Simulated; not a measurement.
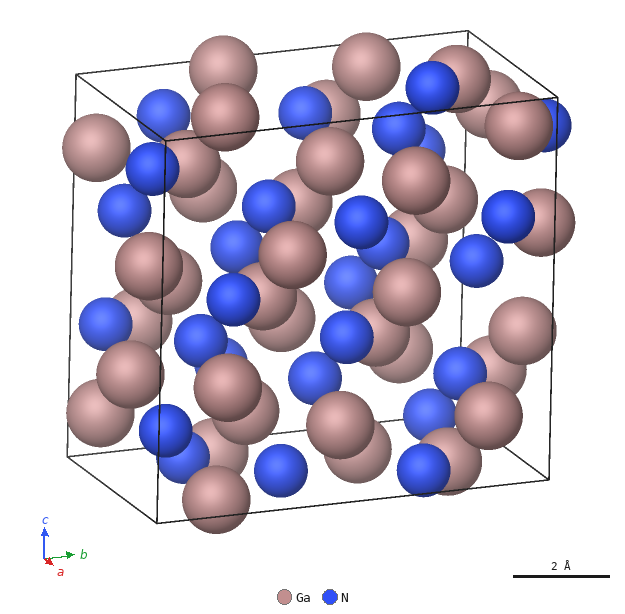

An orthographic spheres-only view of the structure, slightly off an axis. The simulation cell is outlined; an atom on or near a face, edge or corner is repeated at each equivalent position. Cell: a = 8.302 Å, b = 8.302 Å, c = 8.302 Å, α = 84.36°, β = 84.36°, γ = 84.36°.

Caption:

The structure is one of Ga$_{25}$N$_{24}$. It is rhombohedral (trigonal R), space group R3 (No. 146). With Z = 1, the cell contains 25 Ga, 24 N.

The model was built from a structure listed in the Materials Project, repeated into a supercell with a point defect put in. The atoms were relaxed in a fixed cell with the program, DFT PBE, scalar-relativistic, plane waves, PAW.

Time and hardware: the PBE relaxation behind this (49 atoms in its input) took 2.7 min of wall time on 4 threads (processor not recorded). The program was a development build.
